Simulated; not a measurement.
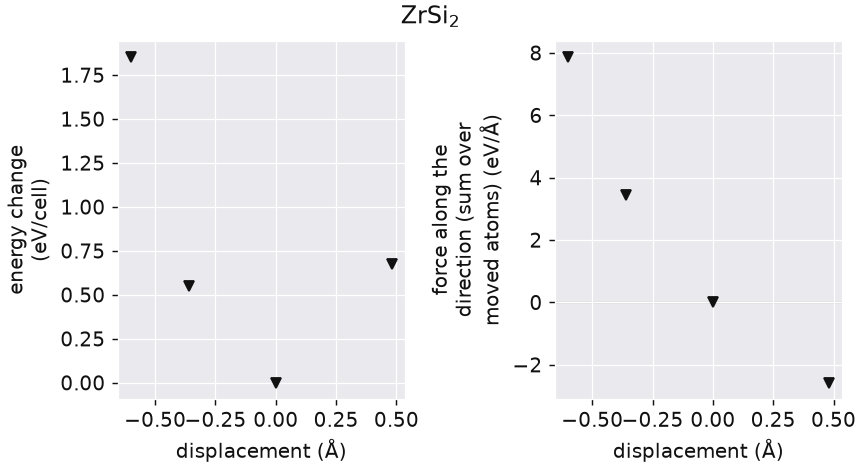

The plot gives the computed energy change and force along the direction (sum over moved atoms) against displacement for ZrSi₂, space group Cmcm (No. 63).

Starting cell:
```xyz
6
Lattice="1.8371 -7.2829 0.0000 1.8371 7.2829 0.0000 0.0000 0.0000 3.6568" Properties=species:S:1:pos:R:3 pbc="T T T"
Zr    1.8371   -5.7576    2.7426
Zr    1.8371    5.7576    0.9142
Si    1.8371   -0.7860    2.7426
Si    1.8371    0.7860    0.9142
Si    1.8371    3.6381    2.7426
Si    1.8371   -3.6381    0.9142
```

Calculation: one atom of a crystal moved along a line, all else fixed, by plane-wave density functional theory with PAW datasets, free energies less that of the undisturbed cell; scalar-relativistic. Level: PBEsol, no spin polarisation.

| setting | value |
| --- | --- |
| wave cutoff | 420 eV |
| k mesh | 14×14×14 |
| occupations | Gaussian |
| smearing width | 0.15 eV |
| k shift | (0, 0, 0) (mesh steps) |
| start | relaxed |
| moved atom | 5 |
| direction | (0.7071, 0.7071, 0) (Cartesian unit vector) |

### Does the undistorted structure sit at the bottom of the curve?

Yes: the energy rises on both sides of the starting structure, which is therefore a minimum along this path.

### How does the force along the direction (sum over moved atoms) vary with displacement?

It falls from 7.9 eV/Å at displacement −0.60 Å to −2.6 eV/Å at 0.48 Å, and changes sign near 0.00 Å.

The computed values:

```
displacement (Å)  energy change (eV/cell)  force along the direction (sum over moved atoms) (eV/Å)
           -0.60                     1.85                                                      7.9
           -0.36                     0.55                                                      3.4
            0.00                     0.00                                                      0.0
            0.48                     0.67                                                     -2.6
```

Timing: 4 of the runs behind this (PBEsol single point; inputs of 6 atoms) needed 68 s to 3.2 min of wall time each, on one thread of Intel Xeon at 2.7 GHz. Launch command: `dft run input.yaml --threads 1 --pin off --max-ram 2560MiB --backend cpu --events-out ev --progress --plain --runs-dir out`. The hosts were shared, so the times are rough. The program was a development build.
